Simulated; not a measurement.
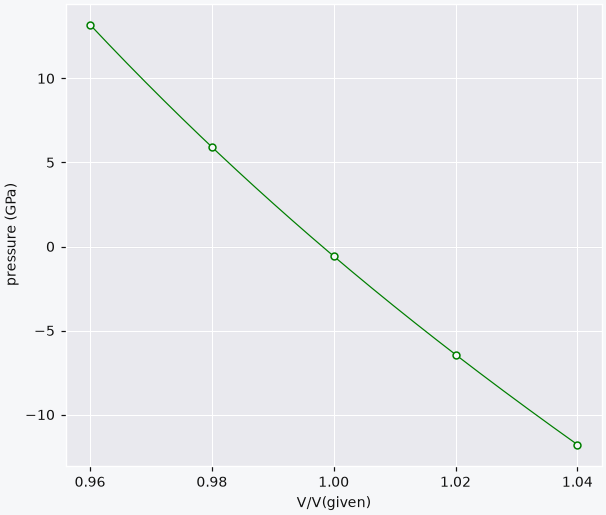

The figure shows the pressure against V/V(given).

How it was computed, with an electronic-structure code: periodic Kohn-Sham DFT of a crystal at fixed atoms, scaled to the stated factor times the given cell; pressure positive in compression. Level: r2SCAN.

Q: For which of these solids was it computed?
A. BeSe, F-43m (No. 216), 17.3 Å³/atom
B. Al, Im-3m (No. 229), 16.1 Å³/atom
C. W, Im-3m (No. 229), 15.9 Å³/atom

A: C, W: pressure from −11.8 GPa to 13.2 GPa. The others give: Al, pressure from −3.8 GPa to 6.4 GPa; BeSe, pressure from −3.085 GPa to 3.254 GPa.

For Al, limits of the calculation: PAW files made with PBE.

For W, limits of the calculation: PAW files made with PBE; no spin-orbit coupling on heavy atoms.

Cost: 15 timed runs behind this needed 2.6 to 16 s of wall time each (median 5.5 s), on one thread (processor not recorded). The program was a development build.
